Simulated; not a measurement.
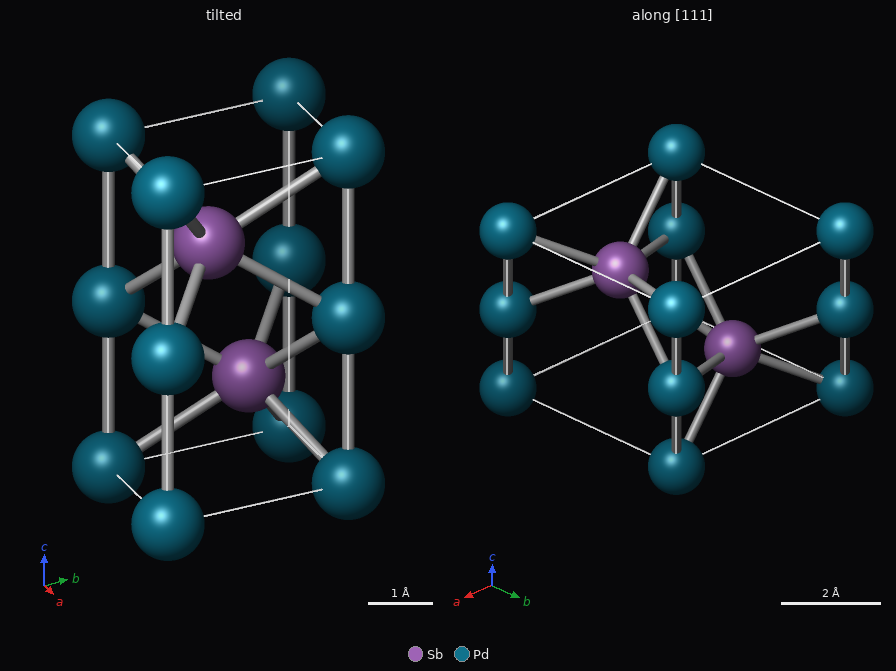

View slightly off an axis and along [111], drawn as a ball-and-stick model. One conventional unit cell is framed, with atoms on its boundary repeated.

Characterise what is shown.

- The solid is SbPd.
- The lattice is primitive hexagonal and the space group P6_3/mmc (No. 194).
- Type of structure: nickel arsenide (NiAs) type.
- The cell comprises 2 formula units: 2 Sb, 2 Pd.
- Each Sb has six Pd at about 2.7 Å. The coordination shell of Pd holds six Sb and two Pd in a distorted cubic arrangement (about 2.7 Å to Sb, 2.7 Å to Pd).
- The bonds build a three-dimensional framework.

Origin of the cell: a structure based on an entry of the Crystallography Open Database. It was relaxed at fixed volume with DFT PBEsol, scalar-relativistic, plane waves, PAW.

At this level of theory the run's own cell isn't at rest (compressed, at 15 GPa), so its distances can differ from those at equilibrium, the more so the softer the solid.

The PBEsol fixed-volume relaxation behind this (4 atoms in its input) took 44 s (wall time) on one thread of Arm Neoverse V2, with a peak memory of 0.49 GiB. The host was shared with other jobs. The program was a development build.
